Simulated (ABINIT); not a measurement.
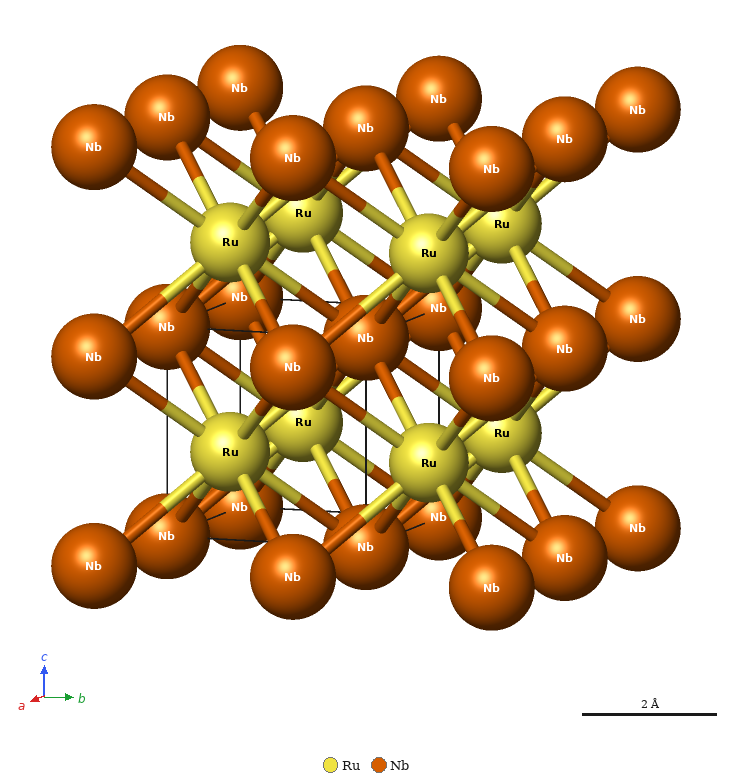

*The input geometry (ball-and-stick view of the cell of the calculation, repeated 2 × 2 × 2, seen slightly off an axis). An atom can appear more than once, as a periodic image.*

Near neighbours in the periodic cell (some may lie outside the picture): Ru has 8 Nb at 2.76 Å; Nb has 8 Ru at 2.76 Å.

## NbRu: positron calculation (part 1 of 2)

The run: positron calculation of NbRu (Pm-3m, 2 atoms in the cell). Method and program: Kohn-Sham DFT of a periodic cell, LDA, JTH PAW LDA v2.0, no spin polarisation (ABINIT 10.8.3).

The structure derives from an entry of the Crystallography Open Database.

What the program printed:
```
.Version 10.8.3 of ABINIT
 DATASET    1 : space group Pm -3 m (#221); Bravais cP (primitive cubic)
================================================================================
 Values of the parameters that define the memory need for DATASET  1.
     intxc =       0    ionmov =       0      iscf =      17    lmnmax =      18
     lnmax =       6     mgfft =      24  mpssoang =       3    mqgrid =    3001
     natom =       2  nloc_mem =       2    nspden =       1   nspinor =       1
    nsppol =       1      nsym =      48    n1xccc =       1    ntypat =       2
    occopt =       4   xclevel =       1
       mpw =         675          nfft =       13824          nkpt =          20
 PAW method is used; the additional fine FFT grid is defined by:
   mgfftf=        32    nfftf =     32768
================================================================================
================================================================================

 DATASET    2 : space group Pm -3 m (#221); Bravais cP (primitive cubic)
================================================================================
 Values of the parameters that define the memory need for DATASET  2.
     intxc =       0    ionmov =       0      iscf =      17    lmnmax =      18
     lnmax =       6     mgfft =      24  mpssoang =       3    mqgrid =    3001
     natom =       2  nloc_mem =       2    nspden =       1   nspinor =       1
    nsppol =       1      nsym =      48    n1xccc =       1    ntypat =       2
    occopt =       2   xclevel =       1
       mpw =         346          nfft =       13824          nkpt =           1
 PAW method is used; the additional fine FFT grid is defined by:
   mgfftf=        32    nfftf =     32768
================================================================================
================================================================================

--------------------------------------------------------------------------------
------------- Echo of variables that govern the present computation ------------
--------------------------------------------------------------------------------
 -outvars: echo values of preprocessed input variables --------
            acell      6.0168879808E+00  6.0168879808E+00  6.0168879808E+00 Bohr
              amu      1.01070000E+02  9.29063800E+01
             ecut      1.60000000E+01 Hartree
           getden1          0
           getden2          1
              ixc           7
      ixcpositron1          1
      ixcpositron2         31
           jdtset        1    2
           kptopt1          1
           kptopt2          0
         kptrlatt        6    0    0      0    6    0      0    0    6
          kptrlen1     3.61013279E+01
          kptrlen2     3.00000000E+01
            natom           2
            nband1         19
            nband2          1
           ndtset           2
            ngfft          24      24      24
          ngfftdg          32      32      32
             nkpt1         20
             nkpt2          1
            nline1          2
            nline2         10
           nnsclo1          0
           nnsclo2          2
            nstep          80
             nsym          48
           ntypat           2
           occopt1          4
           occopt2          2
        optforces1          2
        optforces2          0
        optstress1          1
        optstress2          0
        pawecutdg      3.20000000E+01 Hartree
         positron1          0
         positron2          1
           prtden1          1
           prtden2          0
        prtebands           0
           prteig           0
            prtwf           0
           shiftk1     0.00000000E+00  0.00000000E+00  0.00000000E+00
           shiftk2     5.00000000E-01  5.00000000E-01  5.00000000E-01
          spgroup         221
           toldfe1     0.00000000E+00 Hartree
           toldfe2     1.00000000E-07 Hartree
           tolvrs1     1.00000000E-10
           tolvrs2     0.00000000E+00
           tsmear1     9.99581563E-04 Hartree
           tsmear2     1.00000000E-02 Hartree
            typat      1  2
           useylm           1
           xangst      1.5919999989E+00  1.5919999989E+00  1.5919999989E+00
                       0.0000000000E+00  0.0000000000E+00  0.0000000000E+00
            xcart      3.0084439904E+00  3.0084439904E+00  3.0084439904E+00
                       0.0000000000E+00  0.0000000000E+00  0.0000000000E+00
             xred      5.0000000000E-01  5.0000000000E-01  5.0000000000E-01
                       0.0000000000E+00  0.0000000000E+00  0.0000000000E+00
            znucl       44.00000   41.00000

================================================================================

 chkinp: Checking input parameters for consistency, jdtset=   1.

 chkinp: Checking input parameters for consistency, jdtset=   2.

================================================================================
== DATASET  1 ==================================================================

--- !DatasetInfo
iteration_state: {dtset: 1, }
dimensions: {natom: 2, nkpt: 20, mband: 19, nsppol: 1, nspinor: 1, nspden: 1, mpw: 675, }
cutoff_energies: {ecut:  16.0, pawecutdg:  32.0, }
electrons: {nelect:   2.90000000E+01, charge:   0.00000000E+00, occopt:   4.00000000E+00, tsmear:   9.99581563E-04, }
meta: {optdriver: 0, ionmov: 0, optcell: 0, iscf: 17, paral_kgb: 0, }
...

 Exchange-correlation functional for the present dataset will be:
  LDA: Perdew-Wang 92 LSD fit to Ceperley-Alder data - ixc=7
  J.P.Perdew and Y.Wang, PRB 45, 13244 (1992)

 Real(R)+Recip(G) space primitive vectors, cartesian coordinates (Bohr,Bohr^-1):
 R(1)=  6.0168880  0.0000000  0.0000000  G(1)=  0.1661989  0.0000000  0.0000000
 R(2)=  0.0000000  6.0168880  0.0000000  G(2)=  0.0000000  0.1661989  0.0000000
 R(3)=  0.0000000  0.0000000  6.0168880  G(3)=  0.0000000  0.0000000  0.1661989
 Unit cell volume ucvol=  2.1782904E+02 bohr^3
 Angles (23,13,12)=  9.00000000E+01  9.00000000E+01  9.00000000E+01 degrees

 Coarse grid specifications (used for wave-functions):

 getcut: wavevector=  0.0000  0.0000  0.0000  ngfft=  24  24  24
         ecut(hartree)=     16.000   => boxcut(ratio)=   2.21521

 getcut : COMMENT -
  Note that boxcut > 2.2 ; recall that boxcut=Gcut(box)/Gcut(sphere) = 2
  is sufficient for exact treatment of convolution.
  Such a large boxcut is a waste : you could raise ecut
  e.g. ecut=   19.628558 Hartrees makes boxcut=2

 Fine grid specifications (used for densities):

 getcut: wavevector=  0.0000  0.0000  0.0000  ngfft=  32  32  32
         ecut(hartree)=     32.000   => boxcut(ratio)=   2.08852

--- Pseudopotential description ------------------------------------------------
- pspini: atom type   1  psp file is ./Ru.LDA_PW-JTH.xml
 Pseudopotential format is: paw10
 basis_size (lnmax)=  6 (lmn_size= 18), orbitals=   0   0   1   1   2   2
 Spheres core radius: rc_sph= 2.21046734
 Shapefunction is SIN type: shapef(r)=[sin(pi*r/rshp)/(pi*r/rshp)]**2
 Radius for shape functions =  2.00219127
 Compensation charge density is not taken into account in XC energy/potential

- pspini: atom type   2  psp file is ./Nb.LDA_PW-JTH.xml
 Pseudopotential format is: paw10
 basis_size (lnmax)=  6 (lmn_size= 18), orbitals=   0   0   1   1   2   2
 Spheres core radius: rc_sph= 2.22094190
 Shapefunction is BESSEL type: shapef(r,l)=aa(1,l)*jl(q(1,l)*r)+aa(2,l)*jl(q(2,l)*r)
 Radius for shape functions =  1.90969629
 Compensation charge density is not taken into account in XC energy/potential

   1.36104304E+03                                ecore*ucvol(ha*bohr**3)
--------------------------------------------------------------------------------

================================================================================

--- !BeginCycle
iteration_state: {dtset: 1, }
solver: {iscf: 17, nstep: 80, nline: 2, wfoptalg: 10, }
tolerances: {tolvrs: 1.00E-10, }
...

     iter   Etot(hartree)      deltaE(h)  residm     nres2
 ETOT  1  -152.29023996261    -1.523E+02 3.944E+00 2.280E+01
 ETOT  2  -153.99156211976    -1.701E+00 9.991E-01 6.728E+01
 ETOT  3  -153.64250339079     3.491E-01 3.223E-01 2.147E+00
 ETOT  4  -153.65878170248    -1.628E-02 1.697E-01 8.391E-01
 ETOT  5  -153.66427712178    -5.495E-03 5.808E-02 5.919E-01
 ETOT  6  -153.66493735112    -6.602E-04 7.671E-02 3.107E-01
 ETOT  7  -153.66523990615    -3.026E-04 1.285E-01 4.238E-02
 ETOT  8  -153.66557645538    -3.365E-04 5.088E-02 1.637E-02
 ETOT  9  -153.66573022749    -1.538E-04 3.223E-02 2.005E-02
 ETOT 10  -153.66574528995    -1.506E-05 1.210E-02 3.651E-03
 ETOT 11  -153.66576719749    -2.191E-05 5.299E-03 4.328E-03
 ETOT 12  -153.66577055218    -3.355E-06 4.108E-03 1.611E-03
 ETOT 13  -153.66577086754    -3.154E-07 3.206E-03 1.420E-04
 ETOT 14  -153.66577215582    -1.288E-06 2.448E-03 1.420E-04
 ETOT 15  -153.66577242823    -2.724E-07 1.899E-03 2.713E-05
 ETOT 16  -153.66577275303    -3.248E-07 1.448E-03 8.141E-05
 ETOT 17  -153.66577289882    -1.458E-07 1.100E-03 5.935E-05
 ETOT 18  -153.66577305722    -1.584E-07 8.386E-04 7.930E-05
 ETOT 19  -153.66577313265    -7.543E-08 6.306E-04 9.228E-05
 ETOT 20  -153.66577291616     2.165E-07 4.792E-04 7.510E-05
 ETOT 21  -153.66577325559    -3.394E-07 3.615E-04 1.508E-04
 ETOT 22  -153.66577271430     5.413E-07 3.398E-04 2.412E-06
 ETOT 23  -153.66577272815    -1.384E-08 3.056E-04 1.868E-06
 ETOT 24  -153.66577272970    -1.550E-09 2.868E-04 2.233E-06
 ETOT 25  -153.66577273183    -2.134E-09 2.568E-04 1.429E-06
 ETOT 26  -153.66577280196    -7.012E-08 2.405E-04 1.207E-05
 ETOT 27  -153.66577278706     1.490E-08 2.145E-04 9.779E-06
 ETOT 28  -153.66577272292     6.414E-08 2.008E-04 9.876E-07
 ETOT 29  -153.66577272352    -5.977E-10 1.787E-04 2.840E-08
 ETOT 30  -153.66577272371    -1.909E-10 1.669E-04 3.510E-09
 ETOT 31  -153.66577272375    -4.840E-11 1.481E-04 4.679E-10
 ETOT 32  -153.66577272377    -1.671E-11 1.382E-04 1.436E-11

 At SCF step   32       nres2   =  1.44E-11 < tolvrs=  1.00E-10 =>converged.

 Cartesian components of stress tensor (hartree/bohr^3)
  sigma(1 1)=  4.80325467E-04  sigma(3 2)=  0.00000000E+00
  sigma(2 2)=  4.80325467E-04  sigma(3 1)=  0.00000000E+00
  sigma(3 3)=  4.80325467E-04  sigma(2 1)=  0.00000000E+00

--- !ResultsGS
iteration_state: {dtset: 1, }
comment   : Summary of ground state results
lattice_vectors:
- [  6.0168880,   0.0000000,   0.0000000, ]
- [  0.0000000,   6.0168880,   0.0000000, ]
- [  0.0000000,   0.0000000,   6.0168880, ]
lattice_lengths: [   6.01689,    6.01689,    6.01689, ]
lattice_angles: [ 90.000,  90.000,  90.000, ] # degrees, (23, 13, 12)
lattice_volume:   2.1782904E+02
convergence: {deltae: -1.671E-11, res2:  1.436E-11, residm:  1.382E-04, diffor: null, }
etotal    :  -1.53665773E+02
entropy   :   0.00000000E+00
fermie    :   5.28315828E-01
cartesian_stress_tensor: # hartree/bohr^3
- [  4.80325467E-04,   0.00000000E+00,   0.00000000E+00, ]
- [  0.00000000E+00,   4.80325467E-04,   0.00000000E+00, ]
- [  0.00000000E+00,   0.00000000E+00,   4.80325467E-04, ]
pressure_GPa:  -1.4132E+01
xred      :
- [  5.0000E-01,   5.0000E-01,   5.0000E-01, Ru]
- [  0.0000E+00,   0.0000E+00,   0.0000E+00, Nb]
cartesian_forces: # hartree/bohr
- [ -0.00000000E+00,  -0.00000000E+00,  -0.00000000E+00, ]
- [ -0.00000000E+00,  -0.00000000E+00,  -0.00000000E+00, ]
force_length_stats: {min:   0.00000000E+00, max:   0.00000000E+00, mean:   0.00000000E+00, }
...

 Integrated electronic density in atomic spheres:
 ------------------------------------------------
 Atom  Sphere_radius  Integrated_density
    1        2.21047         13.73612598
    2        2.22094         10.09000197

================================================================================

 ----iterations are completed or convergence reached----

 Mean square residual over all n,k,spin=   11.935E-07; max=  13.821E-05
 reduced coordinates (array xred) for    2 atoms
       0.500000000000      0.500000000000      0.500000000000
       0.000000000000      0.000000000000      0.000000000000
 rms dE/dt=  0.0000E+00; max dE/dt=  0.0000E+00; dE/dt below (all hartree)
    1       0.000000000000      0.000000000000      0.000000000000
    2       0.000000000000      0.000000000000      0.000000000000
```

The command was `abinit run.abi > log 2>&1`.
